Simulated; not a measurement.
## Two runs on GeSb₄Te₄

System: GeSb₄Te₄ (9 atoms in the cell).
Method of run 1: DFT PBE, scalar-relativistic, plane waves, PAW, no spin polarisation.

The structure derives from a Materials Project entry. Text and figures count atoms from 1; the logs count them from 0 in places.

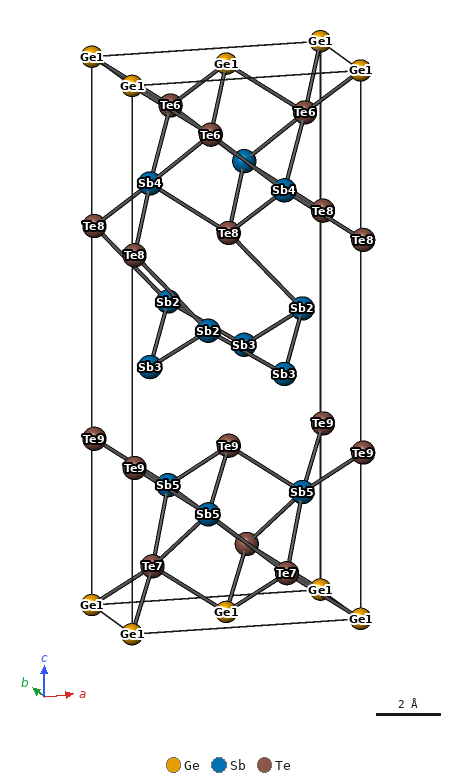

**Figure 1.** The structure (ball-and-stick view of the cell 2 times as large as that of the calculation, set on its symmetry axes, seen slightly off an axis; atoms are numbered from 1 in the order of the input).

**The input, run 1**
```yaml
crystal:
  lattice:
    - [4.3299846501, 0.0, 0.0]
    - [-2.164992325, 3.749876705, 0.0]
    - [0.0, 0.0, 17.6486093019]
  atoms:
    - { symbol: Ge, position: [0.0, 0.0, 0.0] }
    - { symbol: Sb, position: [0.3333333333, 0.6666666667, 0.544099199] }
    - { symbol: Sb, position: [0.6666666667, 0.3333333333, 0.455900801] }
    - { symbol: Sb, position: [0.6666666667, 0.3333333333, 0.7907683509] }
    - { symbol: Sb, position: [0.3333333333, 0.6666666667, 0.2092316491] }
    - { symbol: Te, position: [0.3443897855, 0.688779571, 0.9013514183] }
    - { symbol: Te, position: [0.6777231188, 0.3554462377, 0.0923144605] }
    - { symbol: Te, position: [0.0110564522, 0.0221129044, 0.6907996531] }
    - { symbol: Te, position: [0.0110564522, 0.0221129044, 0.3028662257] }
basis:
  ecutwfc: 420
kpoints:
  mp_grid: { grid: [12, 12, 2] }
hamiltonian:
  xc: pbe
scf:
  occupations: { method: gaussian, width: 0.03 }
output:
  forces: true
  stress: true
  eigenvalues: true
```

Launched with:
```bash
dft run input.yaml --threads 2 --pin off --max-ram 5120MiB --backend cpu --events-out ev --progress --plain --runs-dir out
```

Hardware: 2 threads of Intel Xeon @ 2.50GHz (Skylake/Cascade Lake), 189 GiB of memory available, shared host.

**Output, shortened to warnings, some set-up lines, iterations and results (run 1)**
```
Basis set: ecut = 420 eV, 5633 PW (Γ), exchange–correlation on 60×60×240 points (8 copies of the dense FFT grid, shifted against one another)
Symmetry: 2 space group operations
k-points: 86 of 288 (time reversal used)
Initial density: superposition of atomic densities (neutral atoms: chi_scale 0, normalization atom), corrected by the library's trained network
[...]
SCF iter   1: F=—  HF=-58153.502090 eV  |F-HF|=—  |Δ(HF+E_count)|=         —  Δρ=1.42e-3  dr2=4.23e-2  ethr=1.77e-3  ⟨swp⟩=6.3  Hψ=27091  notcnv=0  defer=58
SCF iter   2: F=—  HF=-58153.496421 eV  |F-HF|=—  |Δ(HF+E_count)|=   5.67e-3  Δρ=9.66e-4  dr2=4.22e-2  ethr=3.07e-5  ⟨swp⟩=2.5  Hψ=11301  notcnv=0  defer=627
SCF iter   3: F=—  HF=-58153.494384 eV  |F-HF|=—  |Δ(HF+E_count)|=   2.04e-3  Δρ=6.04e-4  dr2=2.17e-3  ethr=3.06e-5  ⟨swp⟩=2.0  Hψ=7239  notcnv=0  defer=627
SCF iter   4: F=—  HF=-58153.494726 eV  |F-HF|=—  |Δ(HF+E_count)|=   3.43e-4  Δρ=2.67e-4  dr2=5.88e-4  ethr=1.57e-6  ⟨swp⟩=2.1  Hψ=7780  notcnv=0  defer=369
SCF iter   5: F=—  HF=-58153.494846 eV  |F-HF|=—  |Δ(HF+E_count)|=   1.20e-4  Δρ=1.28e-4  dr2=6.45e-4  ethr=4.26e-7  ⟨swp⟩=2.0  Hψ=7485  notcnv=0  defer=369
SCF iter   6: F=—  HF=-58153.494829 eV  |F-HF|=—  |Δ(HF+E_count)|=   1.75e-5  Δρ=6.93e-5  dr2=1.91e-5  ethr=4.26e-7  ⟨swp⟩=1.7  Hψ=6692  notcnv=0  defer=369
SCF iter   7: F=—  HF=-58153.494875 eV  |F-HF|=—  |Δ(HF+E_count)|=   4.65e-5  Δρ=1.93e-5  dr2=1.68e-6  ethr=1.39e-8  ⟨swp⟩=2.0  Hψ=11794  notcnv=0  defer=369
SCF iter   8: F=—  HF=-58153.494876 eV  |F-HF|=—  |Δ(HF+E_count)|=   5.41e-7  Δρ=1.00e-5  dr2=4.19e-7  ethr=1.22e-9  ⟨swp⟩=2.0  Hψ=9012  notcnv=0  defer=369
SCF iter   9: F=-58153.494876 eV  HF=-58153.494876 eV  |F-HF|=1.31e-8  |Δ(HF+E_count)|=   2.87e-7  Δρ=2.36e-6  dr2=2.36e-8  ethr=7.25e-11  ⟨swp⟩=8.8  Hψ=33783  notcnv=0
SCF 1 converged in 9 iterations: F = -58153.494876 eV  dr2 = 2.36e-8
SCF converged after 9 iterations
Free energy (F): -58153.494876 eV
Harris-Foulkes:  -58153.494876 eV  (|F-HF|=1.31e-8)
Internal energy: -58153.494824 eV  (E = F + TS)
E sigma→0 (E₀):  -58153.494850 eV
Entropy (-TS):   -0.000052 eV (-0.006 meV/atom)
Fermi energy:    9.138774 eV
--- Per-component energies (eV) ---
  E_band       = -1927.166086
  E_kinetic    = 1653.252412
  E_local      = -14588.128647  (includes V_loc(G=0)·N_el)
  E_nonlocal   = 618.291742
  E_hartree    = 7522.746587
  E_xc         = -1124.104440
  E_vxc        = -862.394331  (∫ρ·V_xc dr)
  E_paw        = -38961.301948  (= ΣΔE_a)
  E_vpaw       = -3793.670343  (= ΣTr[D̂ρ^β])
  E_aug_tail   = -0.000505  (compensation charges beyond the density's cutoff)
  E_ewald      = -13274.250025
  E_smearing   = -0.000052  (= −TS)
  E_closure    = -0.000000  (closes the sum)
  Σ components = -58153.494876   (vs F -58153.494876, Δ=0.00e0)
--- Forces (eV/Å), atoms counted from 1 ---
  atom   1  Ge    -0.00000000    -0.00316171    -0.08521312
  atom   2  Sb     0.00000000     0.03926584    -0.00887329
  atom   3  Sb     0.00000000     0.05542020    -0.01613806
  atom   4  Sb     0.00000000     0.09071341    -0.27478414
  atom   5  Sb     0.00000000     0.14086302    -0.28692885
  atom   6  Te    -0.00000000    -0.01147767     0.10914422
  atom   7  Te    -0.00000000    -0.03453083     0.10522051
  atom   8  Te    -0.00000000    -0.11188058     0.20785276
  atom   9  Te    -0.00000000    -0.16521604     0.24970728
  max |Σ_I F_I| component: 1.27e-5 eV/Å
--- Stress (GPa, compression-positive) ---
        0.019488       0.000000      -0.000000
        0.000000       0.241023      -0.149809
       -0.000000      -0.149808       0.099972
  P = ⅓ Tr σ = 0.1202 GPa (1.202 kbar)
```

For run 2 the input was changed thus:
```diff
-    - { symbol: Te, position: [0.3443897855, 0.688779571, 0.9013514183] }
-    - { symbol: Te, position: [0.6777231188, 0.3554462377, 0.0923144605] }
-    - { symbol: Te, position: [0.0110564522, 0.0221129044, 0.6907996531] }
-    - { symbol: Te, position: [0.0110564522, 0.0221129044, 0.3028662257] }
+    - { symbol: Te, position: [0.3250409942, 0.6500819884, 0.9068937744] }
+    - { symbol: Te, position: [0.6583743275, 0.3167486551, 0.0978568166] }
+    - { symbol: Te, position: [-0.0082923391, -0.0165846783, 0.6963420092] }
+    - { symbol: Te, position: [-0.0082923391, -0.0165846783, 0.3084085818] }
```

What does this change do to the results?

With the same functional and potentials, run 2 lies 1.5 meV per atom lower. The largest force goes from 0.320 to 0.234 eV/Å. The number of SCF iterations is the same.

**Output, shortened to warnings, some set-up lines, iterations and results (run 2)**
```
Basis set: ecut = 420 eV, 5633 PW (Γ), exchange–correlation on 60×60×240 points (8 copies of the dense FFT grid, shifted against one another)
Symmetry: 2 space group operations
k-points: 86 of 288 (time reversal used)
Initial density: superposition of atomic densities (neutral atoms: chi_scale 0, normalization atom), corrected by the library's trained network
[...]
SCF iter   1: F=—  HF=-58153.515625 eV  |F-HF|=—  |Δ(HF+E_count)|=         —  Δρ=1.40e-3  dr2=3.70e-2  ethr=1.77e-3  ⟨swp⟩=6.4  Hψ=27232  notcnv=0  defer=55
SCF iter   2: F=—  HF=-58153.509981 eV  |F-HF|=—  |Δ(HF+E_count)|=   5.64e-3  Δρ=9.36e-4  dr2=3.74e-2  ethr=2.68e-5  ⟨swp⟩=2.6  Hψ=11310  notcnv=0  defer=624
SCF iter   3: F=—  HF=-58153.508408 eV  |F-HF|=—  |Δ(HF+E_count)|=   1.57e-3  Δρ=5.46e-4  dr2=3.45e-3  ethr=2.68e-5  ⟨swp⟩=2.0  Hψ=7269  notcnv=0  defer=624
SCF iter   4: F=—  HF=-58153.508601 eV  |F-HF|=—  |Δ(HF+E_count)|=   1.93e-4  Δρ=2.49e-4  dr2=5.16e-4  ethr=2.50e-6  ⟨swp⟩=1.5  Hψ=6652  notcnv=0  defer=366
SCF iter   5: F=—  HF=-58153.508723 eV  |F-HF|=—  |Δ(HF+E_count)|=   1.21e-4  Δρ=1.28e-4  dr2=8.02e-4  ethr=3.74e-7  ⟨swp⟩=2.0  Hψ=7521  notcnv=0  defer=366
SCF iter   6: F=—  HF=-58153.508694 eV  |F-HF|=—  |Δ(HF+E_count)|=   2.87e-5  Δρ=6.19e-5  dr2=1.42e-5  ethr=3.74e-7  ⟨swp⟩=1.9  Hψ=6825  notcnv=0  defer=366
SCF iter   7: F=—  HF=-58153.508755 eV  |F-HF|=—  |Δ(HF+E_count)|=   6.12e-5  Δρ=2.18e-5  dr2=2.60e-6  ethr=1.03e-8  ⟨swp⟩=2.9  Hψ=12347  notcnv=0  defer=368
SCF iter   8: F=—  HF=-58153.508755 eV  |F-HF|=—  |Δ(HF+E_count)|=   2.47e-8  Δρ=1.17e-5  dr2=5.72e-7  ethr=1.89e-9  ⟨swp⟩=2.0  Hψ=9015  notcnv=0  defer=368
SCF iter   9: F=-58153.508755 eV  HF=-58153.508755 eV  |F-HF|=6.01e-8  |Δ(HF+E_count)|=   2.16e-7  Δρ=4.24e-6  dr2=7.44e-8  ethr=7.25e-11  ⟨swp⟩=8.9  Hψ=35100  notcnv=0
SCF 1 converged in 9 iterations: F = -58153.508755 eV  dr2 = 7.44e-8
SCF converged after 9 iterations
Free energy (F): -58153.508755 eV
Harris-Foulkes:  -58153.508755 eV  (|F-HF|=6.01e-8)
Internal energy: -58153.508702 eV  (E = F + TS)
E sigma→0 (E₀):  -58153.508729 eV
Entropy (-TS):   -0.000053 eV (-0.006 meV/atom)
Fermi energy:    9.136157 eV
--- Per-component energies (eV) ---
  E_band       = -1927.088709
  E_kinetic    = 1653.136826
  E_local      = -14583.806143  (includes V_loc(G=0)·N_el)
  E_nonlocal   = 618.254667
  E_hartree    = 7520.656684
  E_xc         = -1124.062788
  E_vxc        = -862.338825  (∫ρ·V_xc dr)
  E_paw        = -38961.275113  (= ΣΔE_a)
  E_vpaw       = -3793.625829  (= ΣTr[D̂ρ^β])
  E_aug_tail   = -0.000511  (compensation charges beyond the density's cutoff)
  E_ewald      = -13276.412323
  E_smearing   = -0.000053  (= −TS)
  E_closure    = -0.000000  (closes the sum)
  Σ components = -58153.508755   (vs F -58153.508755, Δ=0.00e0)
--- Forces (eV/Å), atoms counted from 1 ---
  atom   1  Ge     0.00000000     0.00775550     0.06187070
  atom   2  Sb    -0.00000000    -0.04018033     0.01103815
  atom   3  Sb    -0.00000000    -0.03091177     0.00719739
  atom   4  Sb    -0.00000000    -0.09706639     0.21260300
  atom   5  Sb    -0.00000000    -0.06892573     0.20637174
  atom   6  Te     0.00000000     0.01931357    -0.07734643
  atom   7  Te     0.00000000     0.00630637    -0.07985544
  atom   8  Te     0.00000000     0.11672860    -0.18268444
  atom   9  Te     0.00000000     0.08698513    -0.15916441
  max |Σ_I F_I| component: 3.03e-5 eV/Å
--- Stress (GPa, compression-positive) ---
        0.011307       0.000000      -0.000000
        0.000000       0.135345      -0.083814
       -0.000000      -0.083814       0.055031
  P = ⅓ Tr σ = 0.0672 GPa (0.672 kbar)
```

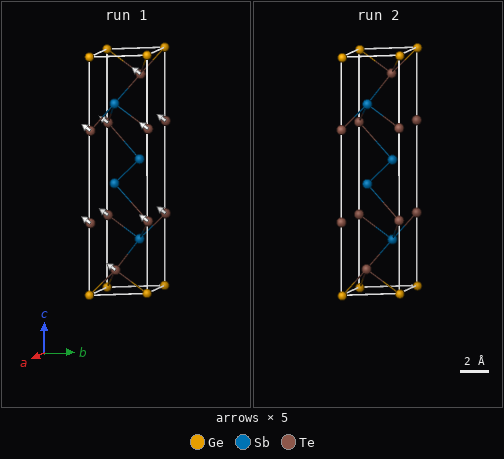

**Figure 2.** The two input geometries at one scale (ball-and-stick view of the cell of the calculation, seen slightly off an axis). The white arrows on the first give the shifts of the atoms relative to the cell, magnified 5 times. The largest moves, 0.18 Å, are those of Te atoms. Ge and Sb stay in place. The cell doesn't change. Among the contacts that change: Ge–Te 2.915 → 3.090 Å, Ge–Te 3.115 → 2.940 Å, Sb–Te 3.128 → 2.953 Å, Sb–Te 2.928 → 3.103 Å.

**The two runs side by side**

| quantity | run 1 | run 2 |
| --- | --- | --- |
| outcome | converged | converged |
| free energy per atom (eV) | −6461.4994 | −6461.5010 |
| gap on the mesh (eV) | 0.08 | 0.08 |
| pressure (GPa) | 0.12 | 0.07 |
| largest force (eV/Å) | 0.320 | 0.234 |
| SCF iterations | 9 | 9 |
| irreducible k-points | 86 | 86 |
| plane waves at Γ | 5633 | 5633 |
| wall time (shared host) | 2.4 min | 2.5 min |
